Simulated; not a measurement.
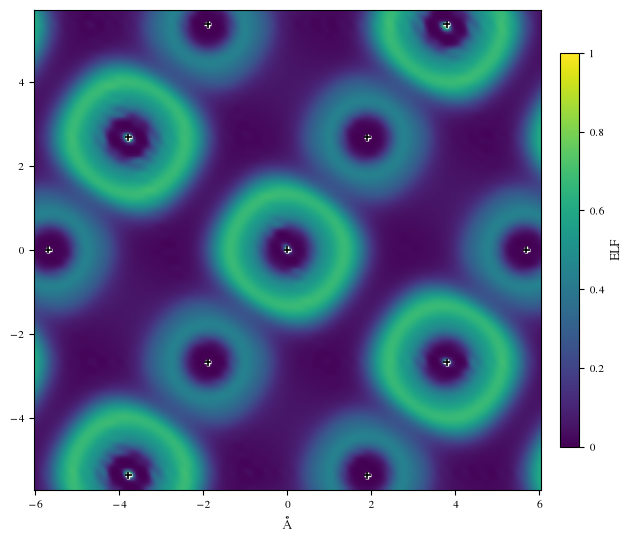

The electron localisation function on a plane through atoms (crosses mark nuclei in the plane).

Level of theory: DFT PBE, scalar-relativistic, plane waves, PAW.

Candidates:
A. TePb, a = 11.38 Å, b = 11.38 Å, c = 11.38 Å, α = 109.47°, β = 109.47°, γ = 109.47°. Space group Fm-3m; a cell that goes back to a database of computed crystals (as listed there, or changed since), not necessarily the ambient phase.
B. Al15ZnO24 (cell charge −1, with a compensating background) (cell with a defect), a = 7.07 Å, b = 7.07 Å, c = 7.07 Å, α = 85.73°, β = 85.73°, γ = 85.73°. 
C. Zn15Se16 (cell with a defect), a = 9.93 Å, b = 9.93 Å, c = 9.93 Å, α = 109.47°, β = 109.47°, γ = 109.47°. Spin-polarised.

Which candidate gave the map?

Candidate A: TePb on the (100) plane of the calculation cell, which holds Te and Pb. Te–Pb (3.28 Å): the ELF peaks at about 0.65 in the valence shell of Te, 1.3 Å from its nucleus, and drops to about 0.25 between the two atoms.

Wall-clock times: PBE single point (32 atoms), 11 s; PBE relaxation (2 runs, 31 to 40 atoms), 14 s to 3.6 min each. They ran on 8 threads of Arm Neoverse V2. Each time covers all that its run computed. The hosts were shared, so the times are rough. The program was a development build.
